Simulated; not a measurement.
```xyz
4
Lattice="0.0000 -2.2101 -2.2101 0.0000 2.2101 -2.2101 4.4203 0.0000 0.0000" Properties=species:S:1:pos:R:3 pbc="T T T"
Ta    0.0144    0.0000   -2.2101
Ta    2.2245    0.0000    0.0000
N     2.0241    0.0000   -2.2101
N     4.2342    0.0000    0.0000
```

Space group I4mm; changed on purpose from its base cell (mode 4 frozen in at -0.183 Å, equal normal strain along x, y and z +0.0167); not relaxed (largest force 1.7 eV/Å); computed pressure about −10 GPa in this cell; PAW files of the earlier set (soft_1).

Theory: DFT LDA, scalar-relativistic, plane waves, PAW.

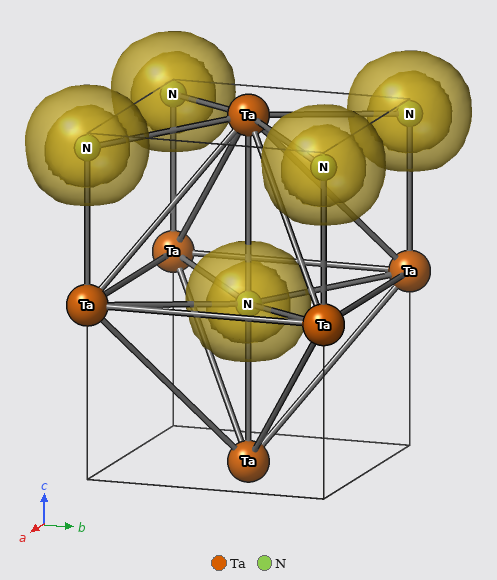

TaN. Isosurface of the electron localisation function at 0.75 (yellow), seen slightly off an axis. Core shells and regions of very low density are left out. Sticks mark near contacts.

In a PAW calculation such maps are meaningful between the atoms, not at the nuclei.

Where are the electrons localised?

At this value the surface marks out two regions wrapped around N (the valence shell of each), counted in one cell of 4 atoms. Any copies at cell faces, edges or corners count once. Along the contacts the grid gives the following. Ta–N (2.01 Å): the ELF peaks at about 0.80 in the valence shell of N, 0.6 Å from its nucleus, and drops to about 0.25 between the two atoms (no localised pair shows between them). Ta–Ta (3.13 Å): the ELF is about 0.20 at the midpoint; no shared electron pair shows on this line.

Does the calculation give a band gap?

It has no gap at the Fermi level in this calculation; for some compounds with open d or f shells that is a failure of the functional, or of the magnetic order tried, and not a property.

Run time: the LDA single point behind this (2 atoms in its input) took 19 s of wall time on one thread of AMD EPYC 7R43 (Zen 3), with a peak memory of 0.53 GiB. Command: `dft run input.yaml --threads 1 --pin off --max-ram 2048MiB --backend cpu --events-out ev --progress --plain --runs-dir out`. The host was shared with other jobs. The program was a development build.
